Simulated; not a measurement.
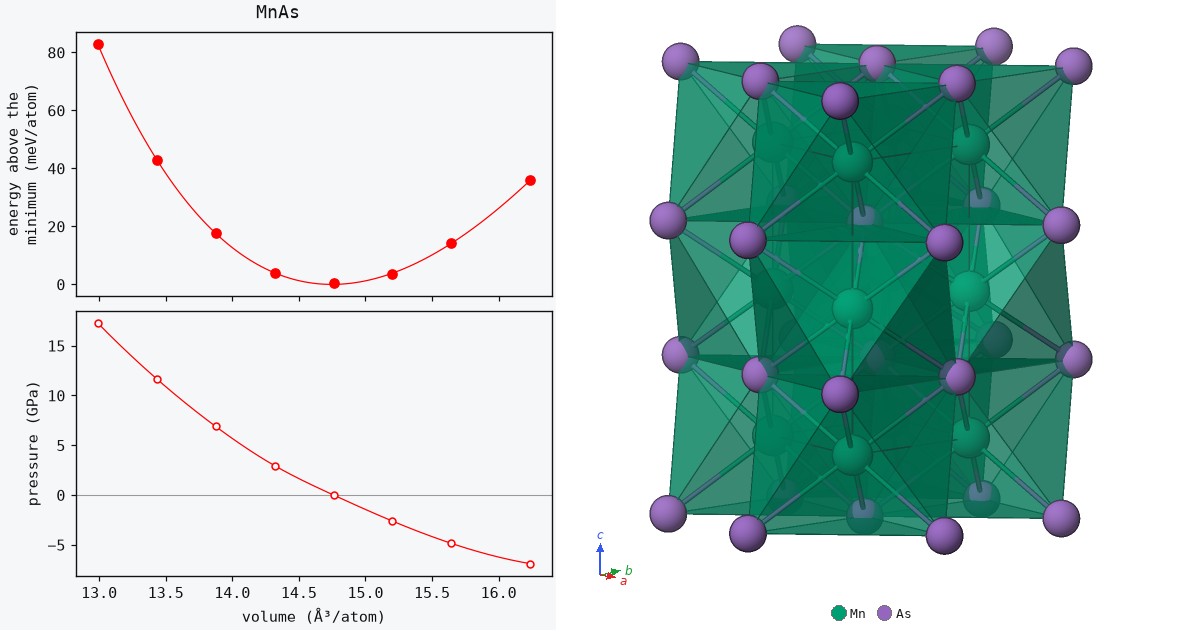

Figure. Energy above the minimum and pressure against volume for MnAs, space group P6_3/mmc (No. 194). The conventional cell is drawn beside the plot.

A third-order Birch–Murnaghan fit gives V0 = 14.75 Å³/atom, B0 = 95.1 GPa and B′ = 5.8. The energy above the minimum is 83.0 meV/atom at volume 12.989 Å³/atom and 35.9 meV/atom at 16.236 Å³/atom; the lowest computed point is at volume 14.760 Å³/atom (0.4 meV/atom), in a single well. The pressure falls from 17.28 GPa at volume 12.989 Å³/atom to −6.89 GPa at 16.236 Å³/atom, and changes sign near 14.76 Å³/atom. The solid is metallic at every point.

Computed with an electronic-structure code: third-order Birch-Murnaghan fit to density functional energies at scaled volumes of the given relaxed cell, shape and atoms relaxed at each volume (as far as symmetry leaves them free); energies count from the fitted minimum; plane waves with PAW datasets, Γ-centred k mesh. Level: PBEsol, collinear spin. The state reached is ferromagnetic.

wave cutoff 420 eV; k mesh 12×12×8; occupations Gaussian; smearing width 0.1 eV.

Starting cell:
```yaml
crystal:
  lattice:
    - [3.57479, 0.00000, 0.00000]
    - [-1.78740, 3.09586, 0.00000]
    - [0.00000, 0.00000, 5.33490]
  atoms:
    - { symbol: Mn, position: [0.00000, 0.00000, 0.00000] }
    - { symbol: Mn, position: [0.00000, 0.00000, 0.50000] }
    - { symbol: As, position: [0.33333, 0.66667, 0.25000] }
    - { symbol: As, position: [0.66667, 0.33333, 0.75000] }
```

Wall time of the runs with 4 atoms in the input, where recorded: PBEsol fixed-volume relaxation (7 runs), 2.5 to 4.1 min each; PBEsol cell relaxation, 4.5 min. They ran on one thread of Intel Xeon at 2.5 GHz (Skylake/Cascade Lake). Launch command: `dft run input.yaml --threads 1 --pin off --max-ram 2560MiB --backend cpu --events-out ev --progress --plain --runs-dir out`. This isn't a like-for-like benchmark. The hosts were shared, so the times are rough. The program was a development build.
